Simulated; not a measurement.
```cif
data_structure
_symmetry_space_group_name_H-M 'P 1'
_symmetry_Int_Tables_number 1
_cell_length_a 3.7158
_cell_length_b 3.7158
_cell_length_c 19.8564
_cell_angle_alpha 90.000
_cell_angle_beta 90.000
_cell_angle_gamma 90.000
_cell_volume 274.16
loop_
_atom_site_label
_atom_site_type_symbol
_atom_site_fract_x
_atom_site_fract_y
_atom_site_fract_z
_atom_site_occupancy
Ni1 Ni 0.50000 0.00000 0.24990 1
Ni2 Ni 0.00000 0.50000 0.74990 1
Ni3 Ni 0.00000 0.50000 0.24990 1
Ni4 Ni 0.50000 0.00000 0.74990 1
La1 La 0.00000 0.00000 0.62982 1
La2 La 0.50000 0.50000 0.12982 1
La3 La 0.00000 0.00000 0.36998 1
La4 La 0.50000 0.50000 0.86998 1
N1 N 0.00001 0.00000 0.12674 1
N2 N 0.50001 0.50000 0.62674 1
N3 N 0.00000 0.00000 0.87305 1
N4 N 0.50000 0.50000 0.37305 1
N5 N 0.00000 0.00000 0.49990 1
N6 N 0.50000 0.50000 0.99990 1
La5 La 0.00001 0.00000 0.99990 1
La6 La 0.50001 0.50000 0.49990 1
B1 B 0.00000 0.00000 0.19945 1
B2 B 0.50000 0.50000 0.69945 1
B3 B 0.00000 0.00000 0.80035 1
B4 B 0.50000 0.50000 0.30035 1
```

Space group I4/mmm; the program warned that no starting moments were given; spin-polarised, but the moments vanished.

Method: DFT, PAW plane waves, PBEsol.

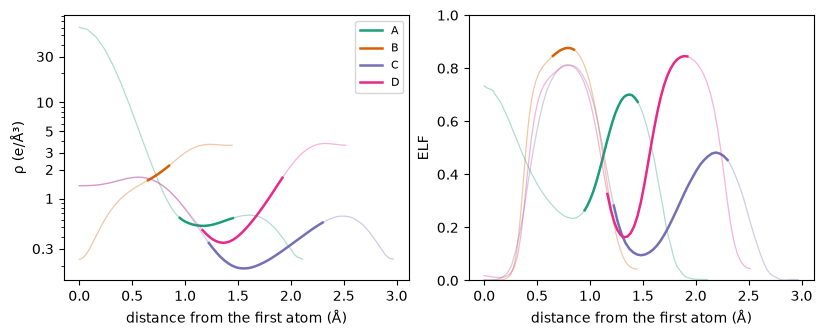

La$_{3}$Ni$_{2}$B$_{2}$N$_{3}$. Valence charge density (pseudo) and ELF along straight lines between neighbouring atoms. Thin, pale parts lie inside the atomic spheres.

In a PAW calculation such maps are meaningful between the atoms, not at the nuclei.

**Which curve belongs to which contact (B–N, La–B, La–N and Ni–B)? The first atom named is at distance zero.**

Curve A: Ni–B (2.11 Å): ρ at the midpoint is about 0.54 e/Å³; the ELF peaks at about 0.70 in the valence shell of B, 0.7 Å from its nucleus, and is about 0.35 at the midpoint. Curve B: B–N (1.44 Å): ρ is about 1.7 e/Å³ halfway; the ELF peaks at about 0.90 between the atoms. Curve C: La–B (2.97 Å): ρ is about 0.19 e/Å³ halfway; the ELF is about 0.10 at the midpoint: no localised pair shows between them. Curve D: La–N (2.52 Å): ρ is about 0.38 e/Å³ halfway; the ELF is about 0.20 at the midpoint (no shared electron pair shows on this line).

Run time: the run behind this (10 atoms in its input) took 49 min (wall time) on 2 threads (processor not recorded). The command was `dft run input.yaml --threads 2 --pin off --max-ram 4096MiB --backend cpu --events-out ev --progress --plain --runs-dir out`. The program was a development build.
